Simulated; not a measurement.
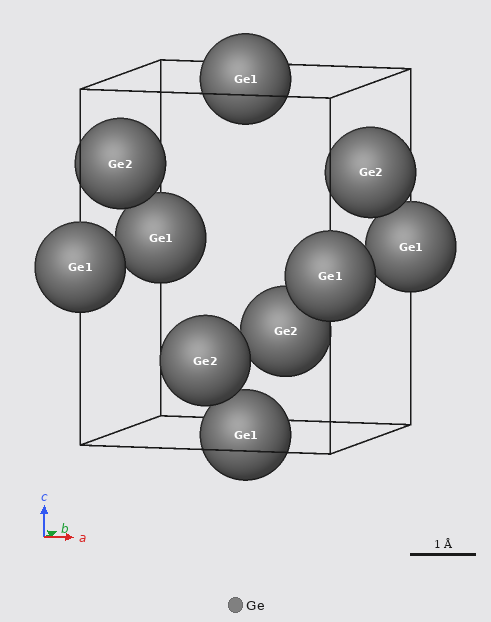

**Figure 1.** The structure (spheres-only view of the cell 2 times as large as that of the calculation, set on its symmetry axes, seen slightly off an axis; atoms are numbered from 1 in the order of the input).

**Two runs on Ge**

System: Ge (Fddd, 2 atoms in the cell).
Method of run A: DFT r2SCAN, scalar-relativistic, plane waves, PAW, no spin polarisation.

The structure derives from an entry of the Crystallography Open Database. Text and figures count atoms from 1; the logs count them from 0 in places.

## Input file, run A
```yaml
crystal:
  lattice:
    - [0.0, 2.8853454, 2.82877]
    - [2.7721946, 0.0, 2.82877]
    - [2.7721946, 2.8853454, 0.0]
  atoms:
    - { symbol: Ge, position: [0.5, 0.5, 0.5] }
    - { symbol: Ge, position: [0.75, 0.75, 0.75] }
basis:
  ecutwfc: 500
kpoints:
  mp_grid: { grid: [10, 10, 10] }
hamiltonian:
  xc: r2scan
scf:
  occupations: { method: gaussian, width: 0.05 }
output:
  forces: true
  stress: true
  eigenvalues: true
```

Command:
```bash
dft run input.yaml --threads 1 --pin off --max-ram 2560MiB --backend cpu --events-out ev --progress --plain --runs-dir out
```

Hardware: 1 thread of Intel Xeon (Granite Rapids), 192 GiB of memory available, shared host.

## Output, shortened to warnings, some set-up lines, iterations and results (run A)
```
Basis set: ecut = 500 eV, 1163 PW (Γ), exchange–correlation on 120×120×120 points (64 copies of the dense FFT grid, shifted against one another)
Symmetry: 8 space group operations
k-points: 171 of 1000
Initial density: superposition of atomic densities (neutral atoms: chi_scale 0, normalization atom), corrected by the library's trained network
[...]
SCF iter   1: F=—  HF=-8605.791829 eV  |F-HF|=—  |Δ(HF+E_count)|=         —  Δρ=6.44e-3  dr2=5.93e-3  dr2_τ=4.56e-3  ethr=1.77e-3  ⟨swp⟩=6.0  Hψ=14721  notcnv=0
SCF iter   2: F=—  HF=-8605.801351 eV  |F-HF|=—  |Δ(HF+E_count)|=   9.52e-3  Δρ=1.37e-3  dr2=4.65e-4  dr2_τ=2.28e-5  ethr=2.12e-5  ⟨swp⟩=2.0  Hψ=7524  notcnv=0
SCF iter   3: F=—  HF=-8605.801334 eV  |F-HF|=—  |Δ(HF+E_count)|=   1.70e-5  Δρ=9.82e-4  dr2=1.31e-4  dr2_τ=1.76e-6  ethr=1.66e-6  ⟨swp⟩=2.0  Hψ=5196  notcnv=0
SCF iter   4: F=—  HF=-8605.801388 eV  |F-HF|=—  |Δ(HF+E_count)|=   5.32e-5  Δρ=4.44e-5  dr2=6.33e-7  dr2_τ=1.93e-8  ethr=4.68e-7  ⟨swp⟩=2.7  Hψ=4821  notcnv=0
SCF iter   5: F=—  HF=-8605.801388 eV  |F-HF|=—  |Δ(HF+E_count)|=   2.88e-8  Δρ=6.65e-6  dr2=1.01e-8  dr2_τ=1.46e-10  ethr=2.26e-9  ⟨swp⟩=2.0  Hψ=5472  notcnv=0
SCF iter   6: F=-8605.801388 eV  HF=-8605.801388 eV  |F-HF|=3.09e-11  |Δ(HF+E_count)|=   1.03e-8  Δρ=4.26e-7  dr2=2.45e-11  dr2_τ=2.10e-12  ethr=3.61e-11  ⟨swp⟩=1.1  Hψ=9256  …
SCF 1 converged in 6 iterations: F = -8605.801388 eV  dr2 = 2.45e-11
SCF converged after 6 iterations
Free energy (F): -8605.801388 eV
Harris-Foulkes:  -8605.801388 eV  (|F-HF|=3.09e-11)
Internal energy: -8605.801388 eV  (E = F + TS)
E sigma→0 (E₀):  -8605.801388 eV
Entropy (-TS):   -0.000000 eV (-0.000 meV/atom)
Fermi energy:    8.680656 eV
--- Per-component energies (eV) ---
  E_band       = -317.478471
  E_kinetic    = 222.231268
  E_local      = -4942.325793  (includes V_loc(G=0)·N_el)
  E_nonlocal   = 840.072601
  E_hartree    = 2171.120964
  E_xc         = -138.320674
  E_vxc        = -135.974866  (∫ρ·V_xc dr)
  E_paw        = -4068.289529  (= ΣΔE_a)
  E_vpaw       = -651.355418  (= ΣTr[D̂ρ^β])
  E_aug_tail   = 0.000033  (compensation charges beyond the density's cutoff)
  E_vtau       = 7.631387  (kinetic-family band-sum trace: ∫τ·v_τ [+ j·A + Jᵃ·Aᵃ] dr)
  E_ewald      = -2688.118726
  E_core_change = -2.171532  (= ΣΔE_core)
  E_smearing   = -0.000000  (= −TS)
  E_closure    = -0.000000  (closes the sum)
  Σ components = -8605.801388   (vs F -8605.801388, Δ=0.00e0)
--- Forces (eV/Å), atoms counted from 1 ---
  atom   1  Ge     0.00000000     0.00000000     0.00000000
  atom   2  Ge    -0.00000000     0.00000000     0.00000000
  max |Σ_I F_I| component: 0.00e0 eV/Å
--- Stress (GPa, compression-positive) ---
        2.291535       0.000000       0.000000
        0.000000      -1.038881       0.000000
        0.000000       0.000000       0.781469
  P = ⅓ Tr σ = 0.6780 GPa (6.780 kbar)
```

The input of run B differs as follows (lines with − go, lines with + come):
```diff
-    - [0.0, 2.8853454, 2.82877]
-    - [2.7721946, 0.0, 2.82877]
-    - [2.7721946, 2.8853454, 0.0]
+    - [0.0, 2.78633845, 2.82877]
+    - [2.87120155, 0.0, 2.82877]
+    - [2.87120155, 2.78633845, 0.0]
```

Predict how the results change.

With the same functional and potentials, run B lies 2.1 meV per atom lower. The gap on the mesh goes from 0.28 to 0.32 eV. The number of SCF iterations is the same. The plane waves at Γ go from 1163 to 1171.

## Output, shortened to warnings, some set-up lines, iterations and results (run B)
```
Basis set: ecut = 500 eV, 1171 PW (Γ), exchange–correlation on 120×120×120 points (64 copies of the dense FFT grid, shifted against one another)
Symmetry: 8 space group operations
k-points: 171 of 1000
Initial density: superposition of atomic densities (neutral atoms: chi_scale 0, normalization atom), corrected by the library's trained network
[...]
SCF iter   1: F=—  HF=-8605.795961 eV  |F-HF|=—  |Δ(HF+E_count)|=         —  Δρ=6.42e-3  dr2=5.89e-3  dr2_τ=4.56e-3  ethr=1.77e-3  ⟨swp⟩=6.0  Hψ=14727  notcnv=0
SCF iter   2: F=—  HF=-8605.805501 eV  |F-HF|=—  |Δ(HF+E_count)|=   9.54e-3  Δρ=1.37e-3  dr2=4.64e-4  dr2_τ=2.27e-5  ethr=2.10e-5  ⟨swp⟩=2.0  Hψ=7524  notcnv=0
SCF iter   3: F=—  HF=-8605.805486 eV  |F-HF|=—  |Δ(HF+E_count)|=   1.51e-5  Δρ=9.79e-4  dr2=1.30e-4  dr2_τ=1.74e-6  ethr=1.66e-6  ⟨swp⟩=2.0  Hψ=5184  notcnv=0
SCF iter   4: F=—  HF=-8605.805538 eV  |F-HF|=—  |Δ(HF+E_count)|=   5.21e-5  Δρ=4.29e-5  dr2=5.85e-7  dr2_τ=1.89e-8  ethr=4.65e-7  ⟨swp⟩=2.4  Hψ=4176  notcnv=0
SCF iter   5: F=—  HF=-8605.805539 eV  |F-HF|=—  |Δ(HF+E_count)|=   6.14e-7  Δρ=6.17e-6  dr2=7.94e-9  dr2_τ=1.61e-10  ethr=2.09e-9  ⟨swp⟩=2.0  Hψ=5472  notcnv=0
SCF iter   6: F=-8605.805539 eV  HF=-8605.805539 eV  |F-HF|=9.09e-11  |Δ(HF+E_count)|=   1.06e-8  Δρ=5.17e-7  dr2=4.38e-11  dr2_τ=4.69e-12  ethr=2.83e-11  ⟨swp⟩=1.1  Hψ=9253  …
SCF 1 converged in 6 iterations: F = -8605.805539 eV  dr2 = 4.38e-11
SCF converged after 6 iterations
Free energy (F): -8605.805539 eV
Harris-Foulkes:  -8605.805539 eV  (|F-HF|=9.09e-11)
Internal energy: -8605.805539 eV  (E = F + TS)
E sigma→0 (E₀):  -8605.805539 eV
Fermi energy:    8.662580 eV
--- Per-component energies (eV) ---
  E_band       = -317.548451
  E_kinetic    = 222.229860
  E_local      = -4943.012033  (includes V_loc(G=0)·N_el)
  E_nonlocal   = 840.078515
  E_hartree    = 2171.433331
  E_xc         = -138.321146
  E_vxc        = -135.975468  (∫ρ·V_xc dr)
  E_paw        = -4068.296128  (= ΣΔE_a)
  E_vpaw       = -651.367830  (= ΣTr[D̂ρ^β])
  E_aug_tail   = 0.000034  (compensation charges beyond the density's cutoff)
  E_vtau       = 7.631260  (kinetic-family band-sum trace: ∫τ·v_τ [+ j·A + Jᵃ·Aᵃ] dr)
  E_ewald      = -2687.746441
  E_core_change = -2.171532  (= ΣΔE_core)
  E_smearing   = -0.000000  (= −TS)
  E_closure    = -0.000000  (closes the sum)
  Σ components = -8605.805539   (vs F -8605.805539, Δ=0.00e0)
--- Forces (eV/Å), atoms counted from 1 ---
  atom   1  Ge    -0.00000000    -0.00000000     0.00000000
  atom   2  Ge     0.00000000     0.00000000     0.00000000
  max |Σ_I F_I| component: 0.00e0 eV/Å
--- Stress (GPa, compression-positive) ---
       -0.609656       0.000000      -0.000000
        0.000000       1.889174      -0.000000
       -0.000000      -0.000000       0.727070
  P = ⅓ Tr σ = 0.6689 GPa (6.689 kbar)
```

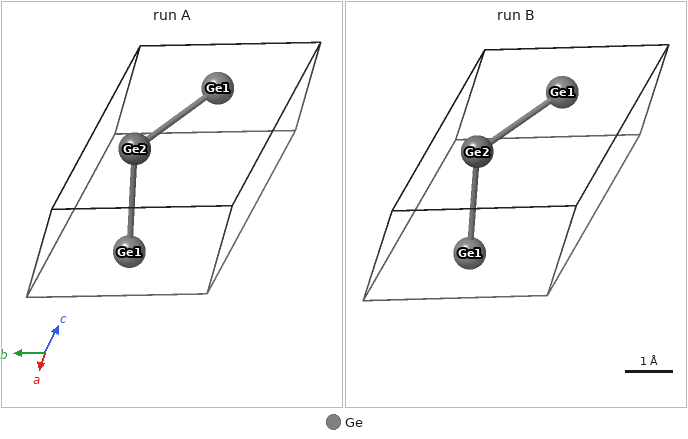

**Figure 2.** The two input geometries at one scale (ball-and-stick view of the reduced cell, seen at an oblique angle). The atoms keep their places relative to the cell (all moves are under 0.005 Å). The drawn cell changes at constant volume: a = b 3.961 → 4.031 Å (+1.8 %), c stays at 4.001 Å, α 119.0° → 120.7°, β 119.0° → 120.7°, γ 91.2° → 89.1°.

## The two runs side by side

```tsv
quantity	run A	run B
outcome	converged	converged
free energy per atom (eV)	−4302.9007	−4302.9028
gap on the mesh (eV)	0.28	0.32
pressure (GPa)	0.68	0.67
largest force (eV/Å)	0.000	0.000
SCF iterations	6	6
irreducible k-points	171	171
plane waves at Γ	1163	1171
wall time (shared host)	6.4 s	6.3 s
```
